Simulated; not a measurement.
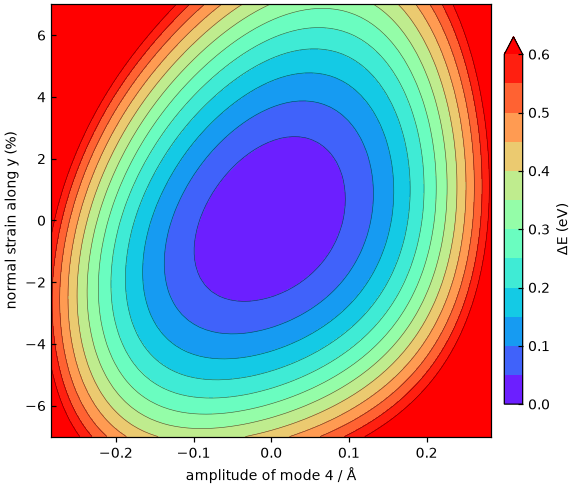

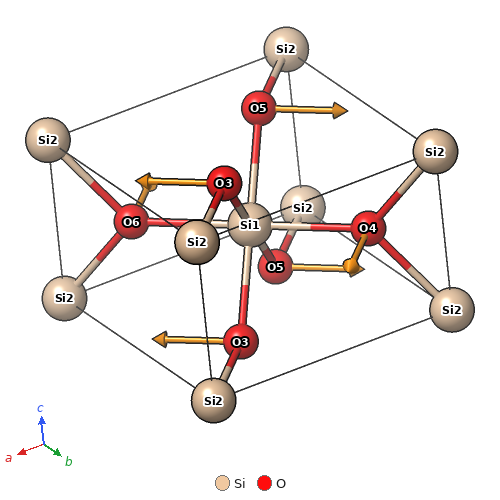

Energy landscape of SiO₂ (P4_2/mnm, No. 136; 6 atoms in the cell). 
- The energy is mapped over a normal mode and a strain (zone-centre modes of the 6-atom cell of this scan) (x along [1 0 0], y along [0 1 0], z along [0 0 1] of the conventional cell).
- First axis: amplitude of mode 4 (219 cm⁻¹), largest displacement in the unstrained cell. Second axis: normal strain along y.
- Nothing is relaxed (the pattern is fixed in fractional coordinates).
- Grid: 11 × 7 points; 72 points were computed and 5 follow by symmetry.
- Points are written as (first, second).
- All energies are given in eV per cell relative to the lowest grid point.
- These are results of DFT LDA, scalar-relativistic, plane waves, PAW, not measurements. Settings: cutoff 520 eV, k-mesh 6×6×8 in the order of the run's cell vectors, gaussian smearing 0.05 eV, no spin polarisation.

In the figure: filled contours, one colour for all values above the top of the scale. Between grid points the surface is interpolated. The second picture is the structure at the lowest point

> Where are the wells?

The lowest grid point is at (0.000 Å, 0.00 %). No other kind of well shows on this grid. The highest grid point, (−0.283 Å, 7.00 %), lies 1.37 eV above the lowest. The gap on the k-mesh is 5.8 eV at the lowest point and runs from 4.2 to 6.8 eV over the map.

Time for the 72 points that were run: 7.3 min on 2 threads of Arm Neoverse N1, on a shared host.

PAW datasets: the set soft_1.
